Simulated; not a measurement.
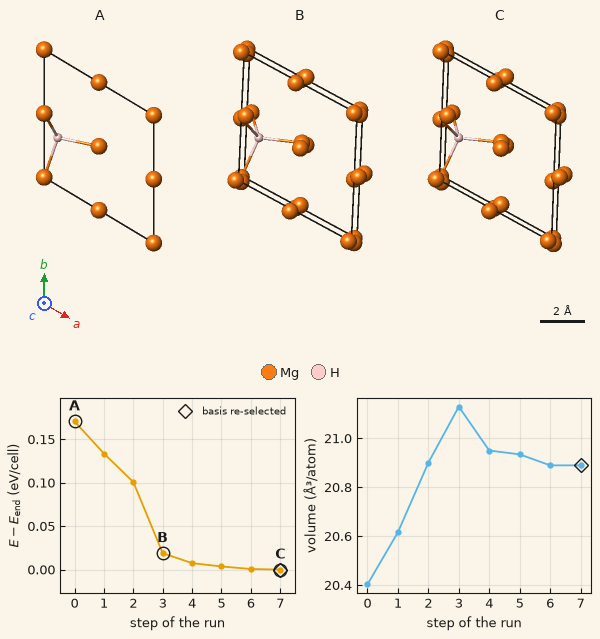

Frames of a relaxation of a crystal of Mg$_{8}$H (set up in I-4m2) (coarse preliminary run), marked on the history of the run. A ball-and-stick model of the cell of the calculation, seen along the c axis.

Case: 1 H put on empty site 1 of 8 host cells, relaxed.

Level of theory: DFT PBE, scalar-relativistic, plane waves, PAW.

Input file:
```yaml
crystal:
  lattice:
    - [-3.6145662947, 3.6145662947, 3.5136802483]
    - [3.6145662947, -3.6145662947, 3.5136802483]
    - [3.6145662947, 3.6145662947, -3.5136802483]
  atoms:
    - { symbol: Mg, position: [0.0, 0.0, 0.0] }
    - { symbol: Mg, position: [0.0, 0.0, 0.5] }
    - { symbol: Mg, position: [0.0, 0.5, 0.0] }
    - { symbol: Mg, position: [0.0, 0.5, 0.5] }
    - { symbol: Mg, position: [0.5, 0.0, 0.0] }
    - { symbol: Mg, position: [0.5, 0.0, 0.5] }
    - { symbol: Mg, position: [0.5, 0.5, 0.0] }
    - { symbol: Mg, position: [0.5, 0.5, 0.5] }
    - { symbol: H, position: [0.125, 0.375, 0.25] }
basis:
  ecutwfc: 420
kpoints:
  mp_grid: { grid: [4, 4, 4] }
hamiltonian:
  xc: pbe
scf:
  occupations: { method: gaussian, width: 0.1 }
output:
  forces: true
  stress: true
  eigenvalues: true
relax:
  adjacent_minimum: "off"
  f_tol: 0.0325
  max_steps: 70
  cell: { stress_tol: 0.24 }
```

Run as
```bash
dft run input.yaml --threads 2 --pin off --max-ram 5120MiB --backend cpu --events-out ev --progress --plain --runs-dir out
```

What happens along the run?

The largest moves relative to the cell, 0.27 Å, are those of Mg2, Mg5, Mg6 and Mg7. Mg6 goes along [1 2 1]. H stays in place. Cell: a = b = c 6.203 → 6.255 Å (+0.8 %), α 108.7° → 111.0°, β 108.7° → 111.0°, γ 111.0° → 106.4°. Volume +2.4 %. Near-neighbour distances that change, for instance: Mg1–H9 2.009 → 1.988 Å. Among the angles between lasting bonds that change: Mg1–H9–Mg4 128.2° → 109.2°, Mg1–H9–Mg3 101.0° → 109.6°. The space group stays I-4m2 (No. 119). After 6 accepted moves (7 points after the start) the energy has fallen by 0.171 eV per cell of the calculation. Largest force component: 0.15 eV/Å at the start, 0.0068 eV/Å at the end. The pressure goes from 0.59 to 0.00 GPa. The SCF was repeated once at an unchanged geometry on a basis and grid sized afresh for the cell, which shifted the energy by 0.7 meV per cell of the calculation at most. The run took 34 s on 2 threads of Arm Neoverse V1 (shared host), peak memory 0.45 GiB. Energy changes below include the shifts from bases selected anew. From step 0 to 3: Mg atoms move most (0.23 Å), volume +3.6 %, energy −0.152 eV per cell of the calculation. From step 3 to 7: Mg atoms move most (0.06 Å), volume −1.1 %, energy −18.9 meV per cell of the calculation.

| step | E − E(0), meV/atom | largest force component, eV/Å | pressure, GPa | volume, Å³/atom | note |
| --- | --- | --- | --- | --- | --- |
| 0 | 0.00 | 0.1528 | 0.59 | 20.403 |  |
| 1 | -4.11 | 0.1477 | 0.10 | 20.616 |  |
| 2 | -7.75 | 0.1415 | -0.36 | 20.900 |  |
| 3 | -16.85 | 0.1190 | -0.49 | 21.130 |  |
| 4 | -18.13 | 0.0246 | -0.11 | 20.950 |  |
| 5 | -18.55 | 0.0164 | -0.05 | 20.935 |  |
| 6 | -18.88 | 0.0068 | -0.01 | 20.890 |  |
| 7 | -18.96 | 0.0068 | 0.00 | 20.890 | same geometry, new basis |
